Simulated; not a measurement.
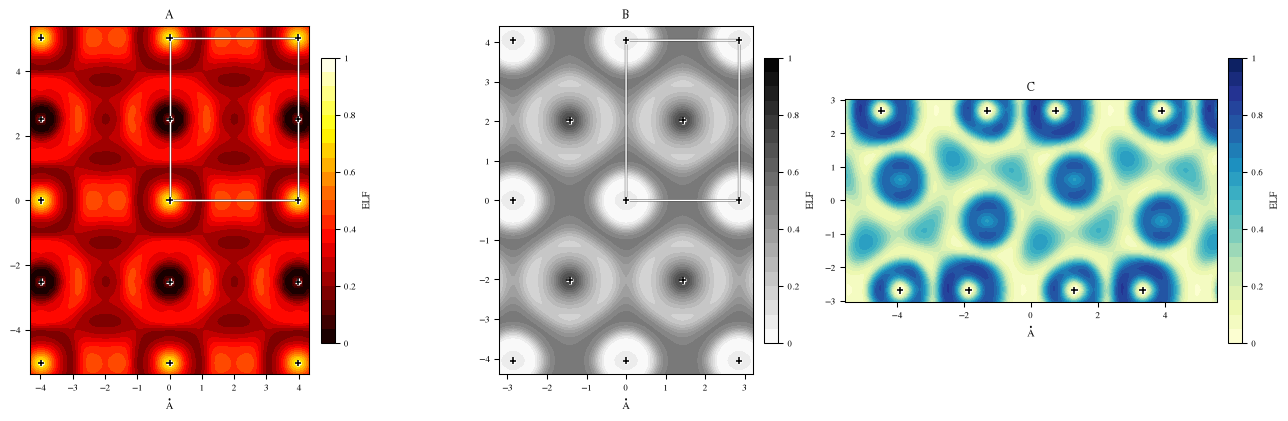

The electron localisation function of 3 systems, each on a plane through atoms (crosses mark nuclei in the plane).

Level of theory: DFT r2SCAN, scalar-relativistic, plane waves, PAW.

System 1: TaN, the (011) plane of the conventional cell. Space group P-62m.

```yaml
crystal:
  lattice:
    - [5.19963, 0.00000, 0.00000]
    - [-2.59981, 4.50301, 0.00000]
    - [0.00000, 0.00000, 2.91036]
  atoms:
    - { symbol: Ta, position: [0.33333, 0.66667, 0.50000] }
    - { symbol: Ta, position: [0.66667, 0.33333, 0.50000] }
    - { symbol: Ta, position: [0.00000, 0.00000, 0.00000] }
    - { symbol: N, position: [0.39241, 0.00000, 0.00000] }
    - { symbol: N, position: [0.60759, 0.60759, 0.00000] }
    - { symbol: N, position: [0.00000, 0.39241, 0.00000] }
```

System 2: Ni$_{2}$Ge, the (010) plane of the conventional cell. Space group P6₃/mmc; a cell that goes back to a database of computed crystals (as listed there, or changed since), not necessarily the ambient phase; computed without spin polarisation.

```cif
data_structure
_symmetry_space_group_name_H-M 'P 1'
_symmetry_Int_Tables_number 1
_cell_length_a 3.9781
_cell_length_b 3.9781
_cell_length_c 5.0374
_cell_angle_alpha 90.000
_cell_angle_beta 90.000
_cell_angle_gamma 120.000
_cell_volume 69.04
loop_
_atom_site_label
_atom_site_type_symbol
_atom_site_fract_x
_atom_site_fract_y
_atom_site_fract_z
_atom_site_occupancy
Ni1 Ni 0.66667 0.33333 0.25000 1
Ni2 Ni 0.33333 0.66667 0.75000 1
Ni3 Ni 0.00000 0.00000 0.00000 1
Ni4 Ni 0.00000 0.00000 0.50000 1
Ge1 Ge 0.66667 0.33333 0.75000 1
Ge2 Ge 0.33333 0.66667 0.25000 1
```

System 3: AlNi, the (011̄) plane of the standardised cell. Space group P4/mmm; a cell that goes back to a database of computed crystals (as listed there, or changed since), not necessarily the ambient phase; computed without spin polarisation.

```
Al Ni
1.0
     2.02239   -2.02217    0.00000
     2.02239    2.02217    0.00000
     0.00000    0.00000    2.87002
Al Ni
1 1
Direct
  0.00000 0.00000 0.00000
  0.50000 0.50000 0.50000
```

Question: Which map belongs to which system?

Answer: Panel A is system 2, Ni$_{2}$Ge: the plane holds Ni and Ge. Ni–Ge (2.52 Å): the ELF is about 0.35 at the midpoint. Panel B is system 3, AlNi: the plane holds Al and Ni. Al–Ni (2.48 Å): the ELF is about 0.40 at the midpoint. Panel C is system 1, TaN: the plane holds Ta and N. Ta–N (2.04 Å): the ELF peaks at about 0.85 in the valence shell of N, 0.6 Å from its nucleus, and is about 0.30 at the midpoint.

Time and hardware: 3 timed runs behind this (r2SCAN cell relaxation; inputs of 2 to 6 atoms) took 2 to 3.4 min of wall time each, on one thread of various Intel Xeon processors. Launch command: `dft run input.yaml --threads 1 --pin off --max-ram 2560MiB --backend cpu --events-out ev --progress --plain --runs-dir out`. The hosts were shared, and the program was a development build.
